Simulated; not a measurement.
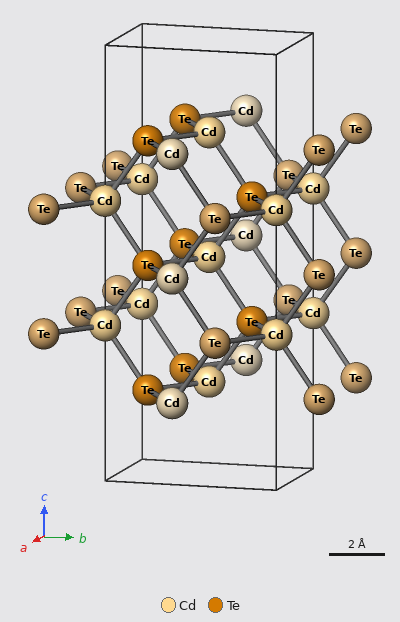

*The structure (ball-and-stick view of the cell of the calculation, with the vacuum cut short, seen slightly off an axis; neighbours outside the cell are drawn fainter).*

Near neighbours in the crystal (not all of them lie inside the picture): Cd has 3 Te at 2.87 Å; Te has 3 Cd at 2.87 Å; Cd has 4 Te at 2.87 Å; Te has 4 Cd at 2.87 Å.

**CdTe: single-point calculation**

- system: CdTe (slab, 10 atoms in the cell)
- method: DFT PBE, scalar-relativistic, plane waves, PAW, no spin polarisation

The structure derives from a Materials Project entry. It belongs to a series of runs on one base structure; here: (1 1 0) slab cut from the bulk. Figures and captions count atoms from 1; the log counts them from 0 in places.

## The program's output
```
Engine: dft, x86_64-unknown-linux-gnu
Pseudopotentials: kind: paw
Pseudopotential: Cd, paw, valence charge 20, recommended cutoff 420 eV (normal), Cd.paw
Pseudopotential: Te, paw, valence charge 16, recommended cutoff 420 eV (normal), Te.paw
Functional definition: PBE
  parameter kappa = 0.804
  parameter beta = 0.06672455060314922
  exchange = pbe_x(kappa = kappa, mu = beta*pi^2/3)
  correlation = pbe_c(beta = beta)
Crystal: 10 atoms, lattice volume = 754.745 Å³
Basis set: ecut = 420 eV, 14717 PW (Γ), exchange–correlation on 64×90×360 points (8 copies of the dense FFT grid, shifted against one another)
Bands: 108, of which v1, the nominal top of the filled ones, is band 90 counted from 1 (89 counted from 0)
Symmetry: 2 space group operations
k-points: 15 of 40 (time reversal used)
Non-local potential: Cd, projectors of the file, l = 0: 3, l = 1: 2, l = 2: 2, l = 3: 1
Non-local potential: Te, projectors of the file, l = 0: 2, l = 1: 2, l = 2: 2, l = 3: 2
PAW form: soft (Blöchl's): semilocal exchange-correlation on the pseudo side does not see the compensation charge
PAW one-centre angular grid: Cd, 590 points (default); XC on 64 Gauss nodes
PAW one-centre angular grid: Te, 590 points (default); XC on 64 Gauss nodes
Initial density: superposition of atomic densities (neutral atoms: chi_scale 0, normalization atom), corrected by the library's trained network
Initial wavefunctions: pseudopotential atomic-orbital guess
Functional: x = pbe(κ = 0.804, μ = 0.2195149727645171), c = pbe(β = 0.06672455060314922)
SCF iter   1: F=—  HF=-76175.053821 eV  |F-HF|=—  |Δ(HF+E_count)|=         —  Δρ=1.03e-3  dr2=3.18e-2  ethr=1.77e-3  p=0.000 e·Å  D=1.36e-13 V/Å  ΔV_dip=-0.00 eV  dr2_dipole=7.34e-7  V_vac-E_F(+/−)=4.62/4.62 eV  ⟨swp⟩=9.5  Hψ=7450  notcnv=0  defer=64
efield: sawtooth ramp at fractional position 0.9800 (placed from the atoms, in the widest stretch of the axis that holds none; the zero of the levels goes with the place), width 0.0400; the density the first Hamiltonian is built on has a dipole p = 0.000 e·Å; the dipole correction subtracts the counter field D = 1.36e-13 V/Å, which shifts the + side's vacuum level by -0.00 eV against the − side's; the planar-averaged density in the ramp window peaks in size at 1.4e-5 e/Å³
preconditioner: auto → Resta (q_TF=auto, 2.149 Å⁻¹)  ε∞=2.5  [insulator: Δε(μ)=0.678 eV  Ē_g=10.466 eV  σ=0.050 eV  W_gap=1.00  n_scr=130 (ndim 8)  ℏωp=12.8 eV  f_vac=0.535  D(μ)=0.00/eV (n_scr^D=0)  ε∞_Penn≈2.5  vacuum switching on, ρ_ref=7.9e-3 e/Å³]
SCF iter   2: F=—  HF=-76175.053034 eV  |F-HF|=—  |Δ(HF+E_count)|=   7.87e-4  Δρ=5.00e-4  dr2=6.90e-3  ethr=1.76e-5  p=-0.001 e·Å  D=-1.33e-4 V/Å  ΔV_dip=0.00 eV  dr2_dipole=2.53e-6  V_vac-E_F(+/−)=4.68/4.68 eV  ⟨swp⟩=2.1  Hψ=2338  notcnv=0  defer=165
SCF iter   3: F=—  HF=-76175.052950 eV  |F-HF|=—  |Δ(HF+E_count)|=   8.38e-5  Δρ=2.57e-4  dr2=1.19e-3  ethr=3.83e-6  p=0.000 e·Å  D=1.02e-4 V/Å  ΔV_dip=-0.00 eV  dr2_dipole=1.88e-6  V_vac-E_F(+/−)=4.62/4.63 eV  ⟨swp⟩=2.0  Hψ=1676  notcnv=0  defer=165
SCF iter   4: F=—  HF=-76175.053386 eV  |F-HF|=—  |Δ(HF+E_count)|=   4.36e-4  Δρ=9.15e-5  dr2=8.07e-5  ethr=6.62e-7  p=-0.001 e·Å  D=-1.38e-4 V/Å  ΔV_dip=0.00 eV  dr2_dipole=3.11e-6  V_vac-E_F(+/−)=4.62/4.62 eV  ⟨swp⟩=2.0  Hψ=2145  notcnv=0  defer=165
SCF iter   5: F=—  HF=-76175.053566 eV  |F-HF|=—  |Δ(HF+E_count)|=   1.79e-4  Δρ=3.71e-5  dr2=2.82e-5  ethr=4.49e-8  p=0.001 e·Å  D=2.49e-4 V/Å  ΔV_dip=-0.01 eV  dr2_dipole=1.03e-5  V_vac-E_F(+/−)=4.61/4.62 eV  ⟨swp⟩=2.0  Hψ=2108  notcnv=0  defer=166
SCF iter   6: F=—  HF=-76175.053587 eV  |F-HF|=—  |Δ(HF+E_count)|=   2.07e-5  Δρ=1.82e-5  dr2=2.74e-5  ethr=1.57e-8  p=-0.001 e·Å  D=-3.41e-4 V/Å  ΔV_dip=0.01 eV  dr2_dipole=1.90e-5  V_vac-E_F(+/−)=4.62/4.61 eV  ⟨swp⟩=2.5  Hψ=2307  notcnv=0  defer=166
SCF iter   7: F=—  HF=-76175.053584 eV  |F-HF|=—  |Δ(HF+E_count)|=   2.46e-6  Δρ=8.09e-6  dr2=1.13e-6  ethr=1.52e-8  p=-0.000 e·Å  D=-4.41e-5 V/Å  ΔV_dip=0.00 eV  dr2_dipole=3.26e-7  V_vac-E_F(+/−)=4.62/4.61 eV  ⟨swp⟩=2.0  Hψ=1622  notcnv=0  defer=166
SCF iter   8: F=—  HF=-76175.053585 eV  |F-HF|=—  |Δ(HF+E_count)|=   1.21e-6  Δρ=3.24e-6  dr2=1.10e-7  ethr=6.28e-10  p=-0.000 e·Å  D=-7.56e-6 V/Å  ΔV_dip=0.00 eV  dr2_dipole=8.15e-9  V_vac-E_F(+/−)=4.62/4.61 eV  ⟨swp⟩=2.0  Hψ=2140  notcnv=0  defer=166
SCF iter   9: F=-76175.053585 eV  HF=-76175.053585 eV  |F-HF|=1.66e-8  |Δ(HF+E_count)|=   1.55e-7  Δρ=9.52e-7  dr2=8.77e-9  ethr=5.56e-11  p=-0.000 e·Å  D=-6.33e-7 V/Å  ΔV_dip=0.00 eV  dr2_dipole=2.03e-11  V_vac-E_F(+/−)=4.62/4.62 eV  ⟨swp⟩=13.9  Hψ=7958  notcnv=0
SCF 1 converged in 9 iterations: F = -76175.053585 eV  dr2 = 8.77e-9
  greatest PAW one-centre occupation: 1.000 electrons in one spin orbital (limit 2), on the Cd atom at site 6 (counted from 0), in its partial waves of l = 0
SCF converged after 9 iterations
Free energy (F): -76175.053585 eV
Harris-Foulkes:  -76175.053585 eV  (|F-HF|=1.66e-8)
Internal energy: -76175.053585 eV  (E = F + TS)
E sigma→0 (E₀):  -76175.053585 eV
Fermi energy:    0.930127 eV
Dipole field:    D = 0.000002 V/Å  (p = 0.000010 e·Å, saw-weighted, corrected)
Work function:   Φ+ = 4.6152 eV   Φ− = 4.6153 eV
Levels:          The Fermi level and band energies are counted from a zero that moves with the ramp; work functions are not
--- Per-component energies (eV) ---
  E_band       = -5148.822164
  E_kinetic    = 3420.581673
  E_local      = -134850.747493  (includes V_loc(G=0)·N_el)
  E_nonlocal   = -1384.006914
  E_hartree    = 66945.953058
  E_xc         = -1499.880797
  E_vxc        = -1621.431291  (∫ρ·V_xc dr)
  E_paw        = -43730.369598  (= ΣΔE_a)
  E_vpaw       = -4605.134616  (= ΣTr[D̂ρ^β])
  E_aug_tail   = -0.000800  (compensation charges beyond the density's cutoff)
  E_efield     = 0.000000  (sawtooth field / dipole correction)
  E_vefield    = 0.000000  (∫n·V_field dr)
  E_ewald      = 34923.417284
  E_smearing   = -0.000000  (= −TS)
  E_closure    = -0.000000  (closes the sum)
  Σ components = -76175.053585   (vs F -76175.053585, Δ=0.00e0)
--- Forces (eV/Å), atoms counted from 1 ---
  atom   1  Cd     0.00000000    -0.73873662     0.71594156
  atom   2  Te    -0.00000000     0.34091680    -0.64111202
  atom   3  Cd    -0.00000000     0.19484685     0.02004016
  atom   4  Te    -0.00000000     0.28429546    -0.17811479
  atom   5  Cd     0.00000000    -0.20504683     0.00000221
  atom   6  Te    -0.00000000     0.04240283    -0.00000237
  atom   7  Cd    -0.00000000     0.19484707    -0.02003429
  atom   8  Te    -0.00000000     0.28429497     0.17810879
  atom   9  Cd     0.00000000    -0.73873976    -0.71593921
  atom  10  Te     0.00000000     0.34091642     0.64110992
  max |Σ_I F_I| component: 2.80e-6 eV/Å
--- Stress (GPa, compression-positive) ---
       -0.497953       0.000000       0.000000
        0.000000      -0.414384      -0.000003
        0.000000      -0.000003       0.008222
  P = ⅓ Tr σ = -0.3014 GPa (-3.014 kbar)
--- Band table (eV; the first three rows and the last of 15) ---
  k-point 0: bands = ["-101.5456", "-101.5455", "-101.4601", "-101.3408", "-101.3408", "-62.6731", "-62.6731", "-62.5838", "-62.5837", "-62.5666", "-62.5666", "-62.5261", "-62.5251", "-62.5150", "-62.4081", "-62.4081", "-62.4053", "-62.4053", "-62.3943", "-62.3943", "-35.4125", "-35.4123", "-35.4060", "-35.4059", "-35.4024", "-35.4023", "-35.3880", "-35.3880", "-35.3839", "-35.3839", "-35.2515", "-35.2480", "-35.2412", "-35.2355", "-35.2354", "-34.9886", "-34.9886", "-34.9874", "-34.9874", "-34.8766", "-34.8766", "-34.8683", "-34.8683", "-34.8351", "-34.8351", "-10.1826", "-10.0303", "-9.8191", "-9.4457", "-9.4455", "-7.5428", "-7.5409", "-7.5327", "-7.5030", "-7.5019", "-7.4926", "-7.4760", "-7.4561", "-7.4491", "-7.4386", "-7.4131", "-7.4076", "-7.4048", "-7.3676", "-7.3638", "-7.3447", "-7.3269", "-7.3017", "-7.2432", "-7.2375", "-7.2268", "-7.2257", "-7.0778", "-6.9149", "-6.8557", "-3.3300", "-3.0310", "-2.5636", "-1.5677", "-1.4192", "-1.3110", "-0.9110", "-0.6069", "-0.4998", "-0.4683", "0.0524", "0.2928", "0.4197", "0.4649", "0.5698", "1.2905", "2.1294", "3.0864", "3.4302", "3.5780", "3.9102", "4.2920", "4.5389", "5.0656", "5.3906", "5.4098", "5.4133", "5.6284", "5.7087", "5.8804", "5.9097", "6.1720", "6.4865"]
  k-point 1: bands = ["-101.5456", "-101.5455", "-101.4601", "-101.3408", "-101.3408", "-62.6731", "-62.6731", "-62.5838", "-62.5837", "-62.5666", "-62.5666", "-62.5261", "-62.5251", "-62.5150", "-62.4081", "-62.4081", "-62.4053", "-62.4053", "-62.3943", "-62.3943", "-35.4125", "-35.4123", "-35.4060", "-35.4059", "-35.4024", "-35.4023", "-35.3880", "-35.3880", "-35.3839", "-35.3839", "-35.2515", "-35.2480", "-35.2412", "-35.2355", "-35.2354", "-34.9886", "-34.9886", "-34.9874", "-34.9874", "-34.8766", "-34.8766", "-34.8683", "-34.8683", "-34.8351", "-34.8351", "-10.1506", "-10.0222", "-9.8421", "-9.4500", "-9.4494", "-7.5407", "-7.5399", "-7.5293", "-7.5086", "-7.5000", "-7.4767", "-7.4707", "-7.4546", "-7.4447", "-7.4296", "-7.4174", "-7.4107", "-7.4080", "-7.3673", "-7.3654", "-7.3494", "-7.3209", "-7.2778", "-7.2436", "-7.2353", "-7.2268", "-7.2254", "-7.0735", "-6.9542", "-6.9350", "-3.1778", "-3.0659", "-2.7327", "-1.8784", "-1.1759", "-1.0758", "-0.8010", "-0.7444", "-0.4286", "-0.3344", "0.0547", "0.2363", "0.3348", "0.3962", "0.4820", "1.7701", "2.0515", "2.8434", "3.3514", "3.4591", "3.8674", "4.1609", "4.5702", "5.1990", "5.4153", "5.5173", "5.6587", "5.6898", "5.9021", "5.9066", "6.0109", "6.3695", "6.4413"]
  k-point 2: bands = ["-101.5456", "-101.5455", "-101.4601", "-101.3408", "-101.3408", "-62.6731", "-62.6731", "-62.5838", "-62.5837", "-62.5666", "-62.5666", "-62.5261", "-62.5251", "-62.5150", "-62.4081", "-62.4081", "-62.4053", "-62.4053", "-62.3943", "-62.3943", "-35.4125", "-35.4123", "-35.4060", "-35.4059", "-35.4024", "-35.4023", "-35.3880", "-35.3880", "-35.3839", "-35.3839", "-35.2515", "-35.2480", "-35.2412", "-35.2355", "-35.2354", "-34.9886", "-34.9886", "-34.9874", "-34.9874", "-34.8766", "-34.8766", "-34.8683", "-34.8683", "-34.8351", "-34.8351", "-10.0804", "-10.0087", "-9.8980", "-9.4578", "-9.4551", "-7.5383", "-7.5382", "-7.5225", "-7.5109", "-7.4942", "-7.4767", "-7.4691", "-7.4400", "-7.4389", "-7.4247", "-7.4211", "-7.4154", "-7.3719", "-7.3709", "-7.3592", "-7.3563", "-7.3132", "-7.2376", "-7.2320", "-7.2300", "-7.2249", "-7.2021", "-7.1488", "-7.0481", "-7.0116", "-3.1776", "-3.0576", "-2.4792", "-2.2957", "-1.6480", "-0.5890", "-0.4986", "-0.3706", "-0.2574", "-0.1402", "-0.0760", "0.1339", "0.1410", "0.2647", "0.3273", "2.0292", "2.0923", "2.8515", "2.9734", "3.3990", "3.9313", "4.0974", "4.5308", "5.1678", "5.3466", "5.7745", "5.9376", "6.0213", "6.0597", "6.0802", "6.2052", "6.3786", "6.4948"]
  k-point 14: bands = ["-101.5456", "-101.5455", "-101.4601", "-101.3408", "-101.3408", "-62.6731", "-62.6731", "-62.5838", "-62.5837", "-62.5666", "-62.5666", "-62.5261", "-62.5251", "-62.5150", "-62.4081", "-62.4081", "-62.4053", "-62.4053", "-62.3943", "-62.3943", "-35.4124", "-35.4122", "-35.4060", "-35.4059", "-35.4024", "-35.4024", "-35.3882", "-35.3882", "-35.3837", "-35.3837", "-35.2516", "-35.2477", "-35.2412", "-35.2354", "-35.2354", "-34.9883", "-34.9883", "-34.9876", "-34.9876", "-34.8765", "-34.8765", "-34.8684", "-34.8684", "-34.8350", "-34.8350", "-9.9519", "-9.9006", "-9.8070", "-9.3646", "-9.3621", "-7.5298", "-7.5155", "-7.4939", "-7.4932", "-7.4408", "-7.4372", "-7.4365", "-7.4361", "-7.4148", "-7.4143", "-7.3999", "-7.3937", "-7.3871", "-7.3837", "-7.3383", "-7.3093", "-7.2648", "-7.2459", "-7.2149", "-7.2140", "-7.0089", "-6.9575", "-6.9376", "-6.8588", "-6.8405", "-3.3582", "-3.3517", "-3.2391", "-3.0277", "-2.9838", "-1.3272", "-1.2689", "-1.1102", "-1.1006", "-0.6570", "-0.5145", "-0.4580", "-0.4028", "0.0764", "0.3990", "1.8560", "2.3888", "3.2220", "3.7985", "4.0249", "4.8202", "4.9975", "5.0067", "5.4666", "5.5521", "5.9858", "6.0731", "6.3039", "6.3105", "6.3541", "6.8726", "6.8803", "7.1051"]
```

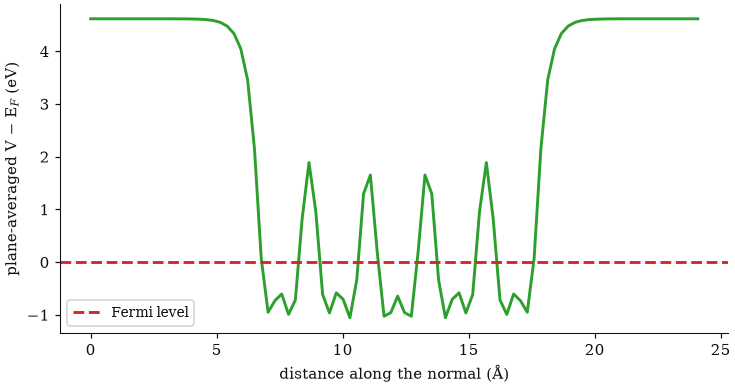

*Plane average of the electrostatic potential energy of an electron across the cell, from the Fermi level.*

The vacuum level lies 4.62 eV above the Fermi level.

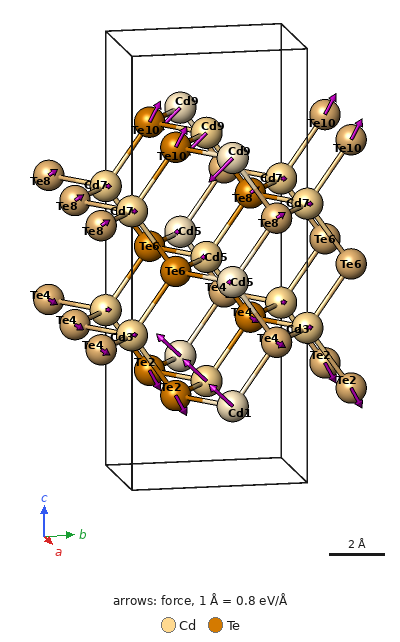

*Forces on the atoms as pink arrows (ball-and-stick view of the cell of the calculation, with the vacuum cut short, seen slightly off an axis; neighbours outside the cell are drawn fainter; atoms are numbered from 1 in the order of the input); the smallest are left out.*

The largest act on Cd1, Cd9 (1.03 eV/Å); Te2, Te10 (0.73 eV/Å); Te4, Te8 (0.34 eV/Å). The geometry is not a stationary point of this energy.

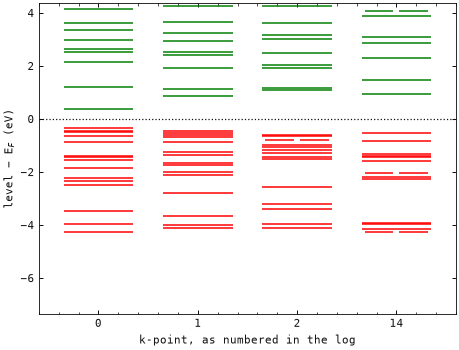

*Kohn–Sham levels near the Fermi level (dotted) at the few k-points that the log prints; levels within 0.02 eV of each other stand side by side.*

Among these points the highest filled and lowest empty levels are 0.72 eV apart, which is the gap on the mesh.

This output came from the following input.

## Input
```yaml
crystal:
  lattice:
    - [4.6805252842, 0.0, 0.0]
    - [0.0, 6.619262336, 0.0]
    - [0.0, 0.0, 24.3610505685]
  atoms:
    - { symbol: Cd, position: [0.5, 0.5, 0.307868496] }
    - { symbol: Te, position: [0.0, 0.25, 0.307868496] }
    - { symbol: Cd, position: [0.0, 0.0, 0.403934248] }
    - { symbol: Te, position: [0.5, 0.75, 0.403934248] }
    - { symbol: Cd, position: [0.5, 0.5, 0.5] }
    - { symbol: Te, position: [0.0, 0.25, 0.5] }
    - { symbol: Cd, position: [0.0, 0.0, 0.596065752] }
    - { symbol: Te, position: [0.5, 0.75, 0.596065752] }
    - { symbol: Cd, position: [0.5, 0.5, 0.692131504] }
    - { symbol: Te, position: [0.0, 0.25, 0.692131504] }
basis:
  ecutwfc: 420
kpoints:
  mp_grid: { grid: [8, 5, 1] }
hamiltonian:
  xc: pbe
scf:
  occupations: { method: gaussian, width: 0.05 }
output:
  forces: true
  stress: true
  eigenvalues: true
efield:
  axis: 3
  dipole_correction: true
  ramp_width: 0.04
```

Launch command:
```bash
dft run input.yaml --threads 4 --pin off --max-ram 8192MiB --backend cpu --events-out ev --progress --plain --runs-dir out
```

## Summary

```csv
quantity,value
outcome,converged
electrons treated,180
free energy,−76175.0536 eV
"vacuum level above the Fermi level, top face",4.62 eV
"vacuum level above the Fermi level, bottom face",4.62 eV
Fermi energy,0.930 eV
gap on the k-point mesh,0.72 eV
vacuum level above the Fermi level (upper face),4.62 eV
largest force (length of the vector),1.029 eV/Å
hardware,"4 threads of Intel Xeon (Granite Rapids), 192 GiB of memory available, shared host"
wall time,20 s (CPU time 78 s)
peak memory,2.3 GiB
```
